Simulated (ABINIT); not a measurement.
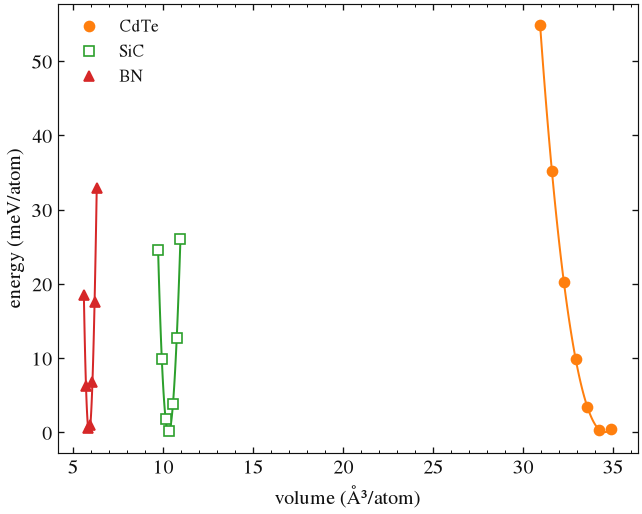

Caption: Energy against volume, with one curve for each compound, for BN, CdTe and SiC (all in space group F-43m (No. 216)).

Settings that differ: CdTe: wave cutoff 463 eV, k mesh 7×7×7; SiC: wave cutoff 544 eV, k mesh 10×10×10; BN: wave cutoff 707 eV, k mesh 13×13×13.

The fitted equilibrium volumes, smallest first, are BN 5.891, SiC 10.306, CdTe 34.542 Å³/atom. The fitted bulk moduli, smallest first, are CdTe 37.8, SiC 218.5, BN 383.4 GPa.

Method: plane-wave DFT, no spin polarisation; energies at scaled volumes of the given cell, shape and fractions fixed, counted from the fit's minimum, third-order Birch-Murnaghan fit (ABINIT 10.8.3). Level: PBE with D2.

occupations Fermi–Dirac; smearing width 0.05 eV; potentials JTH PAW PBE v2.0.

Keep in mind: pressures at fixed basis lie under the slope of the energies; the cutoff is too low for a sound stress, which is left out (CdTe).

Cost: 3 timed runs behind this (PBE+D2 equation of state; inputs of 2 atoms) took 44 s to 1.9 min of wall time each, on one thread of Arm Neoverse V1 or Intel Xeon Platinum 8259CL (Skylake/Cascade Lake). Launch command: `abinit run.abi > log 2>&1`. The hosts were shared, so the times are rough.
